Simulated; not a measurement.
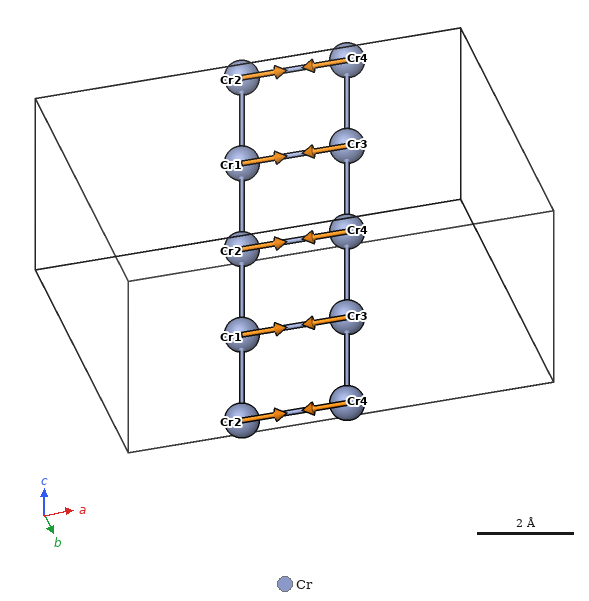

A relaxation of a wire of composition Cr. The starting structure is drawn; orange arrows show the displacements (the part carried along by the change of the cell is left out), magnified 3 times.

The picture is a ball-and-stick view of the cell of the calculation, with the vacuum cut short, seen from a free direction.

Case: ladder chain of atoms.

Theory: DFT PBEsol, scalar-relativistic, plane waves, PAW.

The input:
```yaml
crystal:
  lattice:
    - [11.3, 0.0, 0.0]
    - [0.0, 9.3, 0.0]
    - [0.0, 0.0, 4.3868569909]
  atoms:
    - { symbol: Cr, position: [0.3980929239, 0.5, 0.0], spin: 1.5 }
    - { symbol: Cr, position: [0.3980929239, 0.5, 0.5], spin: 1.5 }
    - { symbol: Cr, position: [0.6019070761, 0.5, 0.0], spin: 1.5 }
    - { symbol: Cr, position: [0.6019070761, 0.5, 0.5], spin: 1.5 }
basis:
  ecutwfc: 420
kpoints:
  mp_grid: { grid: [1, 1, 15] }
hamiltonian:
  xc: pbesol
scf:
  occupations: { method: gaussian, width: 0.05 }
output:
  forces: true
  stress: true
  eigenvalues: true
  populations: true
  write_density: true
  write_potential: true
  elf: true
  volumetric_format: npy
magnetization:
  spin_polarized: true
relax:
  adjacent_minimum: "off"
  f_tol: 0.01
  max_steps: 45
  cell: { fix: [a, b, alpha, beta, gamma], stress_tol: 0.03 }
```

Command:
```bash
dft run input.yaml --threads 2 --pin off --max-ram 5120MiB --backend cpu --events-out ev --progress --plain --runs-dir out
```

**What did the optimiser do to the structure, and how much energy did it gain?**

Over 15 accepted moves (17 points after the start) the energy falls by 2.452 eV per cell of the calculation. Largest force component: 0.71 eV/Å at the start, 0.0012 eV/Å at the end. At 2 points the geometry stayed and the basis and grid were re-selected for the new cell (energy shift of 0.128 eV per cell of the calculation at most each time). The largest moves relative to the structure's centre, 0.34 Å, are those of Cr1, Cr2, Cr3 and Cr4. Along the periodic axis the drawn cell goes c 4.387 → 5.386 Å (+22.8 %). Among the contacts that change: Cr1–Cr3 2.303 → 1.630 Å, Cr1–Cr2 2.193 → 2.693 Å. The program noted that the starting moments weren't kept. Cost: 6.6 min on 2 threads of Arm Neoverse V1, on a shared host, peak memory 0.9 GiB.

Limits of the set-up: the k-point mesh may be coarse for a cell with partly filled bands.
